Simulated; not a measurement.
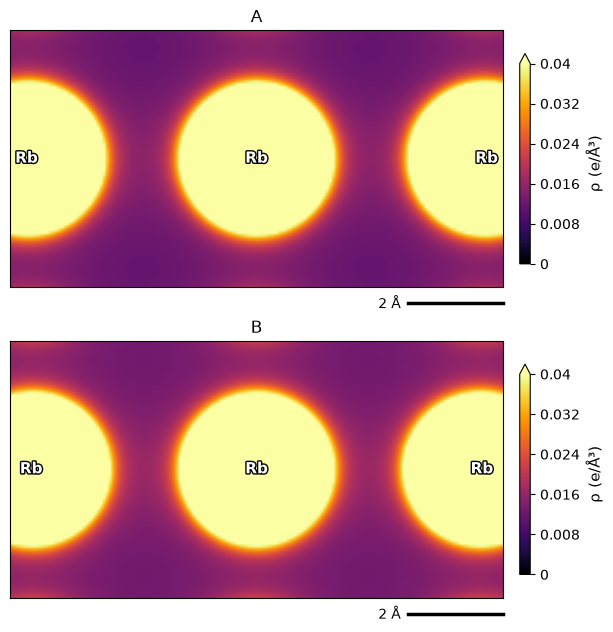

Rb. The valence electron density of two cells that differ in size, on the (001) plane of each (indices in the axes of the calculation cell), at one length scale and on one colour scale: A has 89.0 Å³ an atom and B 83.7.

Space group Cmcm.

These are results of an electronic-structure code, DFT PBEsol, scalar-relativistic, plane waves, PAW, not measurements.

In a PAW calculation such maps are meaningful between the atoms, not at the nuclei.

The larger cell:

```
Rb
1.0
     4.83867    0.00000    0.00000
     0.00000    4.69499    0.00000
     0.00000    0.00000   15.67621
Rb
4
Direct
  0.25039 0.25000 0.88139
  0.24961 0.75000 0.38139
  0.75039 0.25000 0.61861
  0.74961 0.75000 0.11861
```

The smaller cell: a = 4.740 Å, b = 4.599 Å, c = 15.356 Å, α = 90.00°, β = 90.00°, γ = 90.00°.

What changes from the larger cell to the smaller?

From the larger cell to the smaller, one Rb–Rb contact goes from 4.84 to 4.74 Å, and the density at its midpoint from 0.02 to 0.02 e/Å³; the pressure goes from 0.0 to 0.2 GPa.

Wall-clock times with 4 atoms in the input: PBEsol fixed-volume relaxation, 70 s; PBEsol single point, 2.9 min. They ran on one thread of Arm Neoverse V1. This isn't a like-for-like benchmark. The hosts were shared with other jobs. The program was a development build.
